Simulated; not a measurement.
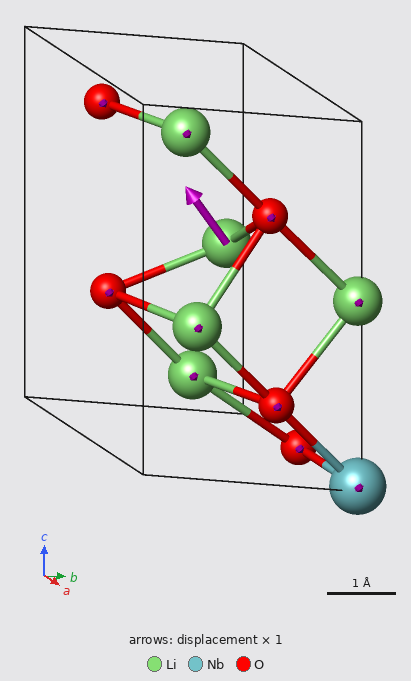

This is a relaxation of crystalline Li₅NbO₅ (set up in P1). The starting structure is drawn; purple arrows show the displacements, at their true length.

The picture is a ball-and-stick view of the cell of the calculation, reduced to other axes, seen slightly off an axis. Lengths and directions refer to the drawn axes.

Computed with an electronic-structure code, DFT PBEsol, scalar-relativistic, plane waves, PAW.

Input file:
```yaml
crystal:
  lattice:
    - [4.8242578661, -2.0039867772, 0.0032473778]
    - [4.8242578661, 2.0039867772, 0.0032473778]
    - [-1.8604005238, 0.0, 5.4689857532]
  atoms:
    - { symbol: Li, position: [0.7099657818, 0.5891873392, 0.4664422538] }
    - { symbol: Li, position: [0.690702191, 0.7027800353, 0.849790057] }
    - { symbol: Li, position: [0.0001208105, 0.0121986548, 0.4876812577] }
    - { symbol: Li, position: [0.30953943, 0.3216172743, 0.1255724584] }
    - { symbol: Li, position: [0.2889469237, 0.301024768, 0.6444264265] }
    - { symbol: Nb, position: [0.0001208105, 0.0121986548, -0.0123187423] }
    - { symbol: O, position: [0.8537329938, 0.8658108381, 0.1615136746] }
    - { symbol: O, position: [0.8424642088, 0.8545420531, 0.6694660916] }
    - { symbol: O, position: [0.5001208105, 0.5121986548, -0.0123187423] }
    - { symbol: O, position: [0.1577774122, 0.1698552565, 0.3058964238] }
    - { symbol: O, position: [0.1465086272, 0.1585864715, 0.8138488408] }
basis:
  ecutwfc: 420
kpoints:
  mp_grid: { grid: [6, 6, 4] }
hamiltonian:
  xc: pbesol
scf:
  occupations: { method: gaussian, width: 0.05 }
output:
  forces: true
  stress: true
  eigenvalues: true
relax:
  adjacent_minimum: "off"
  f_tol: 0.01
  max_steps: 80
  cell: { stress_tol: 0.1 }
```

Command:
```bash
dft run input.yaml --threads 2 --pin off --max-ram 5120MiB --backend cpu --events-out ev --progress --plain --runs-dir out
```

Describe the change and its energy.

Answer. The energy falls by 1.803 eV per cell of the calculation in 8 accepted moves (9 points after the start). Largest force component: 1.7 eV/Å at the start, 0.0015 eV/Å at the end. The pressure goes from 0.27 to 0.01 GPa. The SCF was repeated once at an unchanged geometry on a basis and grid sized afresh for the cell, which shifted the energy by 0.1 meV per cell of the calculation at most. The atom that moves furthest is Li1 (1.09 Å along [−1 −1 1]). By element the largest moves are Li 1.09 Å, O 0.11 Å, Nb 0.11 Å. The cell doesn't change. Near-neighbour distances that change, for instance: Li1–O7 3.096 → 1.926 Å, Li1–Li3 2.249 → 3.189 Å, Li1–Li2 2.129 → 3.066 Å, Li1–O10 2.473 → 2.063 Å. New near contacts form, among them: Li1–O7 (3.10 → 1.93 Å). Among the angles between lasting bonds that change: Li1–O8–Li2 64.8° → 99.7°, Li1–O8–Li3 115.8° → 80.8°, Li1–O10–Li4 113.8° → 80.3°. The space group (tolerance 0.01 Å) goes from P1 (No. 1) to C2/m (No. 12).

Run time: the PBEsol cell relaxation behind this (11 atoms in its input) took 82 s (wall time) on 2 threads of Intel Xeon 6975P-C (Granite Rapids), with a peak memory of 0.61 GiB. The host was shared, and the program was a development build.
